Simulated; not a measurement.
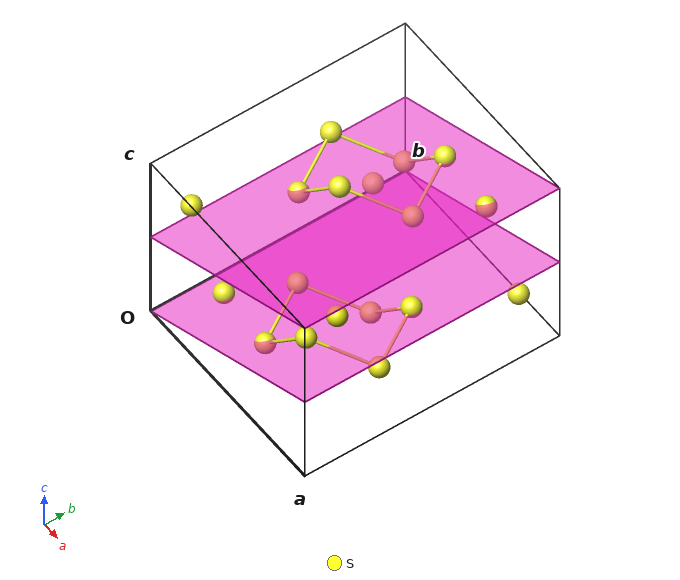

For S, a calculation's input that goes back to an entry of the Crystallography Open Database (an earlier step may have relaxed or displaced it): every member of one family of equally spaced planes, hx + ky + lz = a whole number, that cuts the unit cell is shaded (one member passes through the origin O). All values are computed from the atomic coordinates in the standard setting (tolerance 0.002 Å).

a = 10.566 Å, b = 10.566 Å, c = 4.184 Å, α = 90.00°, β = 90.00°, γ = 120.00°.

**What are the Miller indices?**

(1 0 −2), in four indices (1 0 −1 −2); the opposite sign names the same planes. The member next to the origin meets the axes a at 1, b never, c at −1/2.

**What is the spacing?**

d = 2.039 Å.

**Which atoms of the cell lie in these planes (within 0.03 Å)?**

No atom.

Cost: a run of the PBE+D3(BJ) single point behind this (6 atoms in its input) took 96 s of wall time on one thread of AMD EPYC 9R45 (Zen 5). The host was shared, so the time is rough. The program was a development build.
